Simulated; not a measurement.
System: CaRhO₃, space group Pm-3m (No. 221).

The given structure:
```
CELL_PARAMETERS angstrom
3.95421 0.00000 0.00000
0.00000 3.95421 0.00000
0.00000 0.00000 3.95421
ATOMIC_POSITIONS crystal
Ca 0.00000 0.00000 0.00000
Rh 0.50000 0.50000 0.50000
O 0.50000 0.50000 0.00000
O 0.50000 0.00000 0.50000
O 0.00000 0.50000 0.50000
```

One of the inputs:
```
crystal:
  lattice:
    - [3.954209, 0.0, 0.0]
    - [0.0, 3.954209, 0.0]
    - [0.0, 0.0, 3.954209]
  atoms:
    - { symbol: Ca, position: [0.0, 0.0, 0.0] }
    - { symbol: Rh, position: [0.5, 0.5, 0.5], spin: 1.0 }
    - { symbol: O, position: [0.5, 0.5, 0.0] }
    - { symbol: O, position: [0.5, 0.0, 0.5] }
    - { symbol: O, position: [0.0, 0.5, 0.5] }
basis:
  ecutwfc: 420
kpoints:
  mp_grid: { grid: [10, 10, 10] }
hamiltonian:
  xc: pbe
scf:
  occupations: { method: gaussian, width: 0.1 }
  lower_state_search: "off"
output:
  forces: true
  stress: true
  eigenvalues: true
  populations: true
magnetization:
  spin_polarized: true
relax:
  adjacent_minimum: "off"
  f_tol: 0.01
  max_steps: 60
  cell: { stress_tol: 0.05 }
```

Command:
```bash
dft run input.yaml --threads 1 --pin off --max-ram 2560MiB --backend cpu --events-out ev --progress --plain --runs-dir out
```

How it was computed, with an electronic-structure code: several magnetic starts of one crystal ranked with cell and atoms relaxed in each order, signs over the magnetic atoms (u up, d down), a propagation vector with a half doubling the cell with reversed moments; plane-wave DFT of a periodic cell. Level: PBE.

- cell charge: 0 e
- exact exchange fraction: 0
- potentials: PAW default
- wave cutoff: 420 eV
- k mesh: 10x10x10
- occupation rule: Gaussian
- occupation width: 0.1 eV

The k mesh is that of the cell as given; doubled cells use half as many points along the doubled vectors; key: 1 = non-magnetic; 2 = ferromagnetic; 3 = antiferromagnetic doubled q=(0 0 1/2).

Describe the result: the energy above the lowest of each magnetic start.

Among these starts the lowest are no. 2 and no. 3, which are equal within what the calculation resolves; no. 1 is 13.9 meV/atom higher. In rising order: no. 2 (0.0), no. 3 (1.0), no. 1 (13.9), in meV/atom. The largest site moment, in μB, is 0.000 for no. 1, 0.665 for no. 2 and 0.626 for no. 3. The final order is non-magnetic for no. 1, ferromagnetic for no. 2 and antiferromagnetic for no. 3.

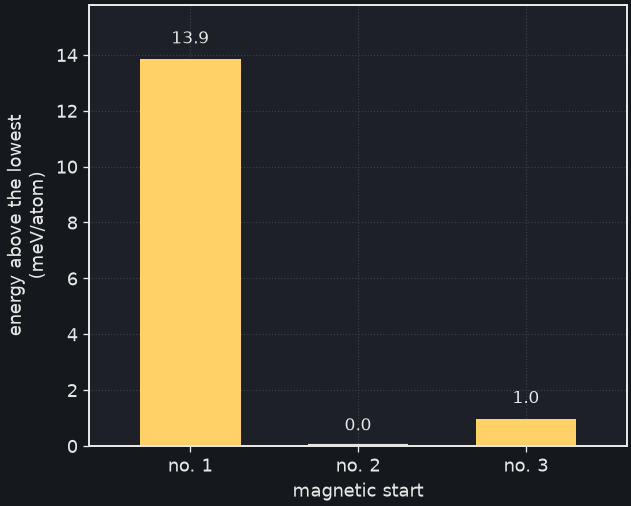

Timing: 3 timed runs behind this (PBE cell relaxation; inputs of 5 to 10 atoms) needed 39 s to 4.8 min of wall time each, on one thread of Arm Neoverse V1. The hosts were shared with other jobs. The program was a development build.
